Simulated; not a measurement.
# Calculations on Nb2O5

**1. Relaxation**

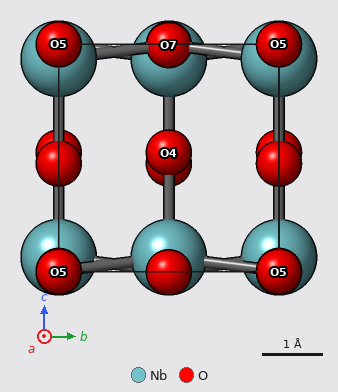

This is the input geometry for a relaxation of a crystal of Nb$_{2}$O$_{5}$ (set up in C2/m). A ball-and-stick model of the conventional cell (2 times the calculation's cell), seen along the a axis. Lengths and directions refer to the drawn axes.

Case: relaxed at 20 GPa.

These are results of an electronic-structure code, DFT PBEsol, scalar-relativistic, plane waves, PAW, not measurements.

Input file:
```yaml
crystal:
  lattice:
    - [6.2415959528, -1.8523266051, 0.0082350174]
    - [6.2415959528, 1.8523266051, 0.0082350174]
    - [-0.0513283194, 0.0, 3.8203961944]
  atoms:
    - { symbol: Nb, position: [0.853209794, 0.853209794, 0.9365462633] }
    - { symbol: Nb, position: [0.146790206, 0.146790206, 0.0634537367] }
    - { symbol: O, position: [0.850190193, 0.850190193, 0.4758318646] }
    - { symbol: O, position: [0.149809807, 0.149809807, 0.5241681354] }
    - { symbol: O, position: [0.0, 0.0, 0.0] }
    - { symbol: O, position: [0.6842717884, 0.6842717884, 0.0030202066] }
    - { symbol: O, position: [0.3157282116, 0.3157282116, 0.9969797934] }
basis:
  ecutwfc: 420
kpoints:
  mp_grid: { grid: [8, 8, 8] }
hamiltonian:
  xc: pbesol
scf:
  occupations: { method: gaussian, width: 0.02 }
output:
  forces: true
  stress: true
  eigenvalues: true
relax:
  adjacent_minimum: "off"
  f_tol: 0.008
  max_steps: 50
  cell: { stress_tol: 0.08, p_target: 20.0 }
```

Launched with:
```bash
dft run input.yaml --threads 2 --pin off --max-ram 5120MiB --backend cpu --events-out ev --progress --plain --runs-dir out
```

> What does the optimiser find from here?

The energy falls by 38.3 meV per cell of the calculation in 6 accepted moves (8 points after the start). With the target pressure of 20 GPa, the enthalpy E + pV changes by −23.1 meV per cell of the calculation. The largest force component goes from 0.73 to 0.0079 eV/Å. The pressure goes from 22.36 to 20.00 GPa. At 2 points the geometry stayed and the basis and grid were re-selected for the new cell (energy shift of 0.8 meV per cell of the calculation at most each time). The largest moves relative to the cell, 0.048 Å, are those of O3 and O4. O3 goes roughly along −c. By element the largest moves are O 0.048 Å, Nb 0.040 Å. The volume changes by +0.1 %, with a 12.483 → 12.436 Å (−0.4 %), b 3.705 → 3.709 Å (+0.1 %), c 3.821 → 3.836 Å (+0.4 %), β 90.7° → 90.8°. Near-neighbour distances that change, for instance: Nb1–O3 1.760 → 1.774 Å, Nb1–O5 1.845 → 1.850 Å. Among the angles between lasting bonds that change: O5–Nb1–O6 165.6° → 163.3°. The space group stays C2/m (No. 12). The run took 58 s on 2 threads of Intel(R) Xeon(R) 6975P-C (Granite Rapids) (shared host), peak memory 0.68 GiB.

Step by step:

| step | E − E(0), meV/atom | largest force component, eV/Å | pressure, GPa | volume, Å³/atom | note |
| --- | --- | --- | --- | --- | --- |
| 0 | 0.00 | 0.7269 | 22.36 | 12.620 |  |
| 1 | -9.07 | 0.1539 | 19.84 | 12.671 |  |
| 2 | -4.74 | 0.0335 | 20.15 | 12.633 |  |
| 3 | -4.83 | 0.0235 | 20.08 | 12.633 |  |
| 4 | -5.50 | 0.0125 | 19.97 | 12.639 |  |
| 5 | -5.36 | 0.0027 | 20.00 | 12.638 |  |
| 6 | -5.48 | 0.0028 | 20.02 | 12.638 | same geometry, new basis |
| 7 | -5.47 | 0.0079 | 20.00 | 12.638 |  |
| 8 | -5.47 | 0.0079 | 20.00 | 12.638 | same geometry, new basis |

**2. Relaxation**

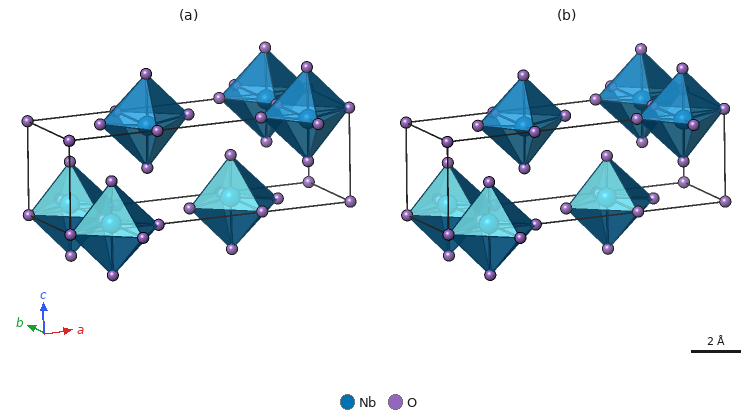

The structure of crystalline Nb$_{2}$O$_{5}$ (set up in C2/m) (coarse preliminary run) before (left) and after (right) a relaxation, at one scale.

A polyhedral model of the conventional cell (2 times the calculation's cell), seen from a free direction. Lengths and directions refer to the drawn axes.

Computed with an electronic-structure code, DFT PBEsol, scalar-relativistic, plane waves, PAW. Set-up: plane-wave cutoff 420 eV; k-point mesh 6 × 6 × 6; occupations gaussian; smearing width 0.1 eV; no spin polarisation; cell and atoms relaxed; force threshold 0.05 eV/Å; at most 80 steps.

> Summarise the run.

The energy falls by 11.0 meV per atom in 3 accepted moves (4 points after the start). The largest force component goes from 0.6 to 0.045 eV/Å. The pressure goes from −6.78 to −0.25 GPa. The SCF was repeated once at an unchanged geometry on a basis and grid sized afresh for the cell, which shifted the energy by 1.5 meV per atom at most. The largest moves relative to the cell, 0.016 Å, are those of Nb atoms. Largest moves by element: Nb 0.016 Å, O 0.010 Å. Cell: a 13.007 → 12.861 Å (−1.1 %), b 3.859 → 3.823 Å (−0.9 %), c 4.019 → 3.968 Å (−1.3 %), β 90.8° → 90.7°. Volume −3.3 %. Some distances before and after: Nb–O 2.221 → 2.187 Å, Nb–O 2.010 → 1.988 Å, Nb–O 1.921 → 1.901 Å, Nb–O 1.798 → 1.781 Å. The space group stays C2/m (No. 12).

**3. A change**

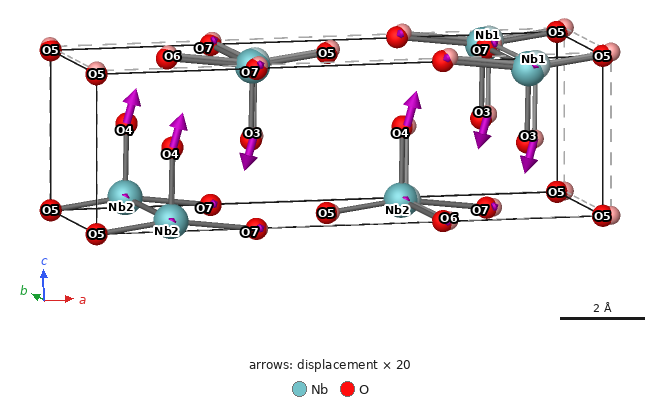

Solid Nb$_{2}$O$_{5}$ (set up in C2/m), drawn pale, and a changed version of it, drawn solid. The purple arrows show how the atoms are displaced (without the part that the change of the cell carries along), magnified 20 times. The picture is a ball-and-stick view of the conventional cell (2 times the calculation's cell), seen slightly off an axis. Lengths and directions refer to the drawn axes.

All numbers below come from DFT PBEsol, scalar-relativistic, plane waves, PAW. Set-up: plane-wave cutoff 420 eV; k-point mesh 8 × 8 × 8; occupations gaussian; smearing width 0.02 eV; no spin polarisation.

Describe the change and its computed effect.

Answer. The crystal is put under a hydrostatic pressure of 10 GPa. Cell and atoms are relaxed at that pressure. Cell: a 12.868 → 12.667 Å (−1.6 %), b 3.820 → 3.759 Å (−1.6 %), c 3.958 → 3.877 Å (−2.1 %). Volume −5.1 %. The largest moves relative to the cell, 0.044 Å, are those of O3 and O4. O3 goes roughly along −c. By element the largest moves are O 0.044 Å, Nb 0.005 Å. Near-neighbour distances before and after: Nb–O 2.174 → 2.092 Å, Nb–O 1.987 → 1.953 Å, Nb–O 2.187 → 2.159 Å, Nb–O 1.900 → 1.873 Å. The space group stays C2/m (No. 12). Energy change: +20.9 meV per atom. The pressure goes from 0.0 to 10.0 GPa.
